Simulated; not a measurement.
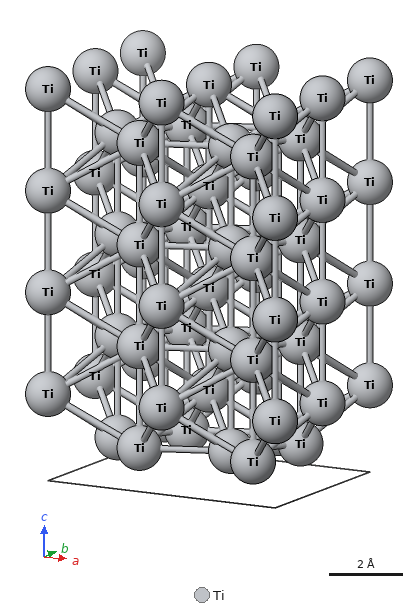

The starting point is a (0 0 1) slab of Ti as cut from the relaxed bulk. A ball-and-stick model of the 2 × 2 repeat of the cell, outlined in the plane, without the vacuum, seen slightly off an axis.

The calculation used DFT PBE, scalar-relativistic, plane waves, PAW. Set-up: plane-wave cutoff 420 eV; occupations gaussian; smearing width 0.1 eV; no spin polarisation. The k-mesh is chosen for each cell (9×9×12, 9×9×1).

Now this is done to it. The atoms of the slab are relaxed at the bulk's in-plane cell.

> What is the effect?

The surface energy (mean of the two faces) falls from 2.28 to 2.17 J/m². The top spacing, between the Ti and Ti2 planes, goes from 1.42 to 1.28 Å (−9.6 %), the bottom one (Ti2 to Ti) from 1.42 to 1.20 Å (−15.2 %). The lattice vectors keep their values. A Ti atom moves most relative to the structure's centre: 0.16 Å along the normal (−c). Near-neighbour distances before and after: Ti–Ti 2.832 → 2.661 to 2.881 Å, Ti–Ti 2.999 → 2.904 to 3.037 Å.

The changed structure in the same view:

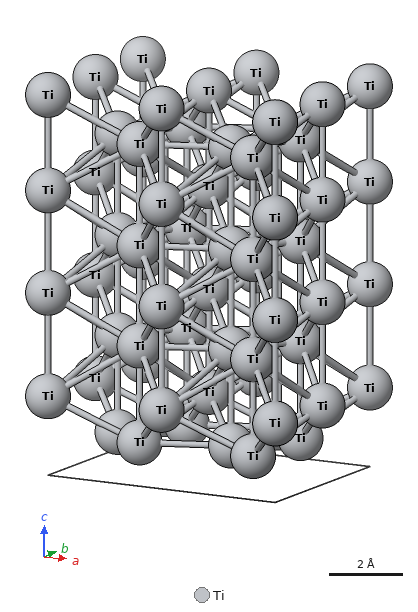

Wall-clock times, where recorded: PBE single point (2 runs, 3 to 12 atoms), 8.3 to 52 s each; PBE relaxation (12 atoms), 5 min. They ran on one thread of Arm Neoverse V2 or Intel Xeon at 2.5 GHz (Skylake/Cascade Lake). This isn't a like-for-like benchmark. The hosts were shared with other jobs. The program was a development build.
